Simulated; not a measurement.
The calculation's input:

```
crystal:
  lattice:
    - [4.4452682, 0.0, 0.0]
    - [0.0, 5.81675015, 0.0]
    - [0.0, 0.0, 12.42586076]
  atoms:
    - { symbol: K, position: [0.23203988, 0.75, 0.59251665] }
    - { symbol: K, position: [0.73203988, 0.75, 0.90748335] }
    - { symbol: K, position: [0.76796012, 0.25, 0.40748335] }
    - { symbol: K, position: [0.26796012, 0.25, 0.09251665] }
    - { symbol: P, position: [0.68052471, 0.25, 0.6724618] }
    - { symbol: P, position: [0.18052471, 0.25, 0.8275382] }
    - { symbol: P, position: [0.31947529, 0.75, 0.3275382] }
    - { symbol: P, position: [0.81947529, 0.75, 0.1724618] }
    - { symbol: O, position: [0.33377649, 0.25, 0.71011884] }
    - { symbol: O, position: [0.83377649, 0.25, 0.78988116] }
    - { symbol: O, position: [0.66622351, 0.75, 0.28988116] }
    - { symbol: O, position: [0.16622351, 0.75, 0.21011884] }
    - { symbol: O, position: [0.26012539, 0.52972684, 0.38389981] }
    - { symbol: O, position: [0.76012539, 0.97027316, 0.11610019] }
    - { symbol: O, position: [0.73987461, 0.02972684, 0.61610019] }
    - { symbol: O, position: [0.23987461, 0.47027316, 0.88389981] }
    - { symbol: O, position: [0.76012539, 0.52972684, 0.11610019] }
    - { symbol: O, position: [0.26012539, 0.97027316, 0.38389981] }
    - { symbol: O, position: [0.23987461, 0.02972684, 0.88389981] }
    - { symbol: O, position: [0.73987461, 0.47027316, 0.61610019] }
kpoints:
  mp_grid: { grid: [6, 4, 2] }
scf:
  occupations: { method: fermi_dirac, width: 0.02 }
hamiltonian:
  xc: r2scan
  pseudopotentials: { kind: paw }
output:
  forces: true
  stress: true
  populations: true
  efg:
    quadrupole_moments_barn: { K: 0.0603, O: -0.02558 }
    contact_densities: true
  write_density: true
  write_potential: true
  elf: true
  volumetric_format: npy
```

Launched as:

```sh
dft run input.yaml --threads 1 --pin off --max-ram 2560MiB --backend cpu --events-out ev --progress --plain --runs-dir out
```

Below, planes, directions and counts refer to the conventional cell (a = 4.45 Å, b = 5.82 Å, c = 12.43 Å, α = 90.00°, β = 90.00°, γ = 90.00°).

Space group Pnma; a cell that goes back to a database of computed crystals (as listed there, or changed since), not necessarily the ambient phase.

Method: DFT, r2SCAN, plane-wave PAW, default files, scalar-relativistic.

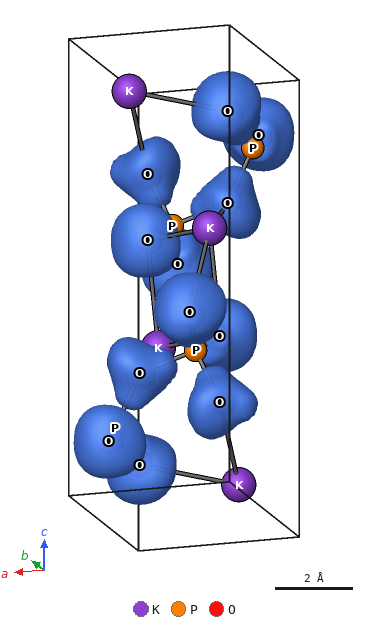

KPO₃. Isosurface of the ELF at 0.7 (blue), seen at an oblique angle. Core shells and regions of very low density are left out. Sticks mark near contacts.

Q: Where are the electrons localised?

A: The ELF exceeds this value in twelve regions on O in which the atom's valence shell and bonds are merged, counted in one cell of 20 atoms. Any copies at cell faces, edges or corners count once.

Values along some short contacts:
P–O (1.48 Å): the ELF peaks at about 0.80 between the atoms: a polar covalent bond. K–O (2.74 Å): the ELF is about 0 at the midpoint: an ionic contact with no shared pair.

Q: Does the calculation give a band gap?

A: It is gapped, with a Kohn–Sham gap of 5.7 eV at the computed k-points (the band edges may lie off the mesh, which would make the gap smaller).

Cost: the run behind this (20 atoms in its input) took 62 s of wall time on one thread of Intel Xeon 6975P-C (Granite Rapids). The host was shared, so the time is rough. The program was a development build.
